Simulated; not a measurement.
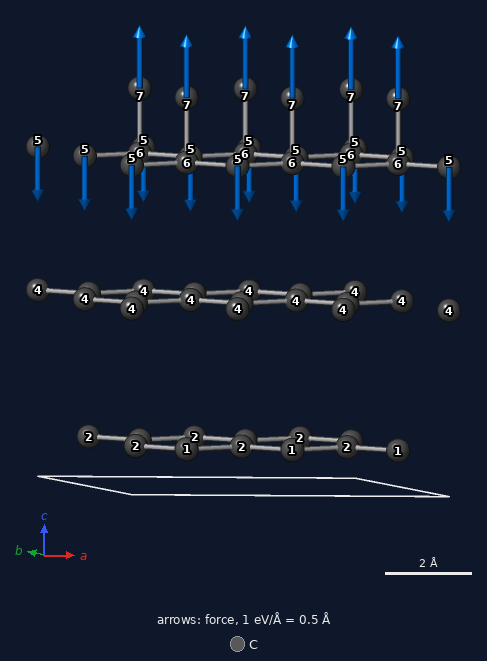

Starting geometry of a slab of composition C (cut from the R-3m phase) with the computed forces as blue arrows. Style: ball-and-stick. Shown: the 3 × 2 repeat of the cell, outlined in the plane, without the vacuum, from a free direction.

Case: C put at a top C site. The slab is the (0 0 1) face of C with C on it. 2 atoms are held fixed.

Computed with DFT PBE+D3(BJ), scalar-relativistic, plane waves, PAW.

The input:
```yaml
crystal:
  lattice:
    - [2.4650495083, 0.0, 0.0]
    - [-1.2325247542, 2.1347954958, 0.0]
    - [0.0, 0.0, 25.6987123419]
  atoms:
    - { symbol: C, position: [0.6666666667, 0.3333333333, 0.3307558716] }
    - { symbol: C, position: [0.3333333333, 0.6666666667, 0.3308185209] }
    - { symbol: C, position: [0.3333333333, 0.6666666667, 0.4610562199] }
    - { symbol: C, position: [0.0, 0.0, 0.4611188691] }
    - { symbol: C, position: [0.0, 0.0, 0.5913565682] }
    - { symbol: C, position: [0.6666666667, 0.3333333333, 0.5914192174] }
    - { symbol: C, position: [0.6666666667, 0.3333333333, 0.6505661497], spin: 2.0 }
basis:
  ecutwfc: 420
kpoints:
  mp_grid: { grid: [12, 12, 1] }
hamiltonian:
  xc: pbe
  dispersion: d3bj
scf:
  occupations: { method: gaussian, width: 0.05 }
output:
  forces: true
  eigenvalues: true
  populations: true
  write_density: true
  write_potential: true
  elf: true
  volumetric_format: npy
magnetization:
  spin_polarized: true
relax:
  adjacent_minimum: "off"
  f_tol: 0.03
  max_steps: 70
  constraints: [{ sites: [0, 1] }]
efield:
  axis: 3
  dipole_correction: true
  ramp_width: 0.04
```

Launched with:
```bash
dft run input.yaml --threads 1 --pin off --max-ram 2560MiB --backend cpu --events-out ev --progress --plain --runs-dir out
```

Question: Is this structure relaxed? If not, where do the atoms go?

Answer: It isn't relaxed: the largest force vector, on C7, is 2.99 eV/Å. The final displacements follow the starting forces only in part (cosine between the two patterns 0.81). C5 moves most: 0.25 Å along the normal (−c). The cell doesn't change. Near-neighbour distances that change, for instance: C6–C7 1.520 → 1.612 Å, C5–C6 1.423 → 1.439 Å. Bond angles that change, for instance: C5–C6–C7 90.1° → 98.4°, C6–C5–C6 120.0° → 117.9°. After 5 geometry steps the energy has fallen by 0.403 eV per cell of the calculation. The largest force component goes from 3 to 0.0087 eV/Å. The program noted that the starting moments weren't kept.

Limits of the set-up: the periodic images lie only 2.5 Å apart, so the values are limited by the cell's size.

Timing: the PBE+D3(BJ) relaxation behind this (7 atoms in its input) took 4.5 min of wall time on one thread of Arm Neoverse N1, with a peak memory of 0.41 GiB. The host was shared with other jobs. The program was a development build.
